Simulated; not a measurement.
System: GaSb (space group F-43m).

Calculation: plane-wave DFT, no spin polarisation; energies at scaled volumes of the given cell, shape and fractions fixed, counted from the fit's minimum, third-order Birch-Murnaghan fit. All runs: no spin polarisation.

- k mesh: 8×8×8
- occupations: Fermi–Dirac
- smearing width: 0.05 eV

Settings that differ: PBE: density cutoff 4350 eV, wave cutoff 1090 eV, potentials PseudoDojo standard; revPBE + D4: density cutoff 1680 eV, wave cutoff 420 eV, potentials built-in PAW.

What does the calculation give for the pressure against volume, with one curve for each functional? The cases: PBE; revPBE + D4.

The fitted equilibrium volumes, smallest first, are revPBE + D4 28.274, PBE 30.019 Å³/atom. The fitted bulk moduli, smallest first, are PBE 44.4, revPBE + D4 52.8 GPa. For PBE, the pressure falls from 6.31 GPa at volume 26.91 Å³/atom to −0.48 GPa at 30.34 Å³/atom, and changes sign near 30.02 Å³/atom. For revPBE + D4, the pressure falls from 2.97 GPa at volume 26.91 Å³/atom to −3.15 GPa at 30.34 Å³/atom, and changes sign near 28.28 Å³/atom.

PBE:
```tsv
volume (Å³/atom)	pressure (GPa)
26.91	6.31
27.48	4.83
28.05	3.52
28.62	2.37
29.20	1.32
29.77	0.38
30.34	-0.48
```

revPBE + D4:
```tsv
volume (Å³/atom)	pressure (GPa)
26.91	2.97
27.48	1.62
28.05	0.42
28.62	-0.63
29.20	-1.56
29.77	-2.40
30.34	-3.15
```

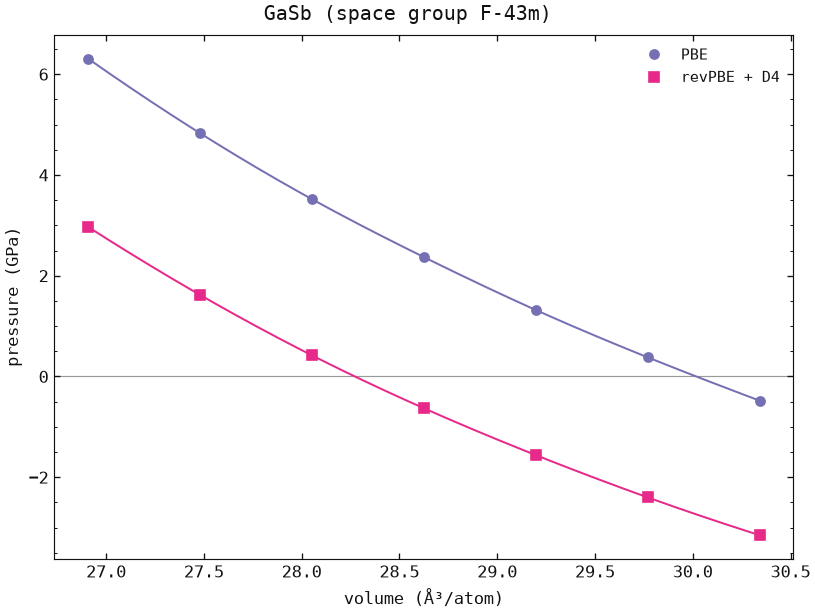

Limits of the calculation: the functional was run on potentials made for another functional (revPBE + D4).

Wall time of the runs with 2 atoms in the input: revPBE+D4 single point (7 runs), 1.7 to 2.7 s each; PBE single point (7 runs), 4 to 6 s each; revPBE+D4 equation of state, 14 s; PBE equation of state, 31 s. They ran on 2 threads of Arm Neoverse V1. This isn't a like-for-like benchmark. The hosts were shared with other jobs. The program was a development build.
